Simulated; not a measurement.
```
Cu Ni N
1.0
     3.70213    0.00000    0.00000
     0.00000    3.70213    0.00000
     0.00000    0.00000    3.70213
Cu Ni N
1 3 1
Direct
  0.00000 0.00000 0.00000
  0.00000 0.50000 0.50000
  0.50000 0.50000 0.00000
  0.50000 0.00000 0.50000
  0.50000 0.50000 0.50000
```

Space group Pm-3m; the calculation finds a residual pressure of about 7 GPa at this fixed cell; spin-polarised. Net moment 0.8 μB in the 5-atom cell of the calculation; other magnetic orders weren't tried. The cell comes from a database of computed structures, not from a measurement.

These are results of DFT PBE, scalar-relativistic, plane waves, PAW, not measurements.

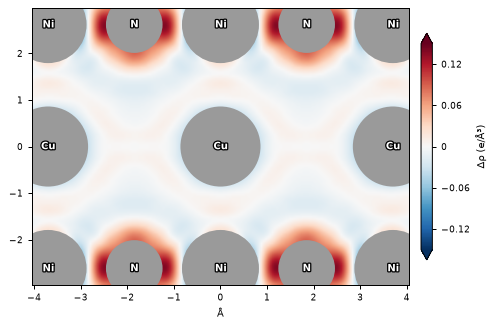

CuNi3N. Deformation density (self-consistent density less superposed neutral spherical atoms): a map on the (11̄0) plane of the conventional cell, with grey discs over the atomic cores. Cores are masked to 0.9 Å (Cu), 0.8 Å (Ni) and 0.6 Å (N).

Core electrons are frozen (PAW), so the fields are smoothed inside the atomic spheres.

Question: What does the deformation density say about the bonding?

Answer: N–Ni (1.85 Å): Δρ is +0.04 e/Å³ at the midpoint (close to a masked core, so read it with care). Cu–Ni (2.62 Å): Δρ is +0.012 e/Å³ at the midpoint. Ni–Ni (2.62 Å): Δρ is −0.018 e/Å³ at the midpoint (this contact isn't in the plane drawn). Over the whole cell, outside the masked cores, the largest gain, 0.14 e/Å³, lies 0.7 Å from a nitrogen nucleus and 1.1 Å from a nickel one, and the largest loss lies at the edge of the masked core of Ni. The rearranged charge, half the integral of |Δρ|, is about 0.15 e an atom. Bader charges: Cu +0.03, Ni +0.38 and N −1.18 e.

The run took 59 s on 2 threads of Arm Neoverse N1, with other jobs on the host, peak memory 0.48 GiB.
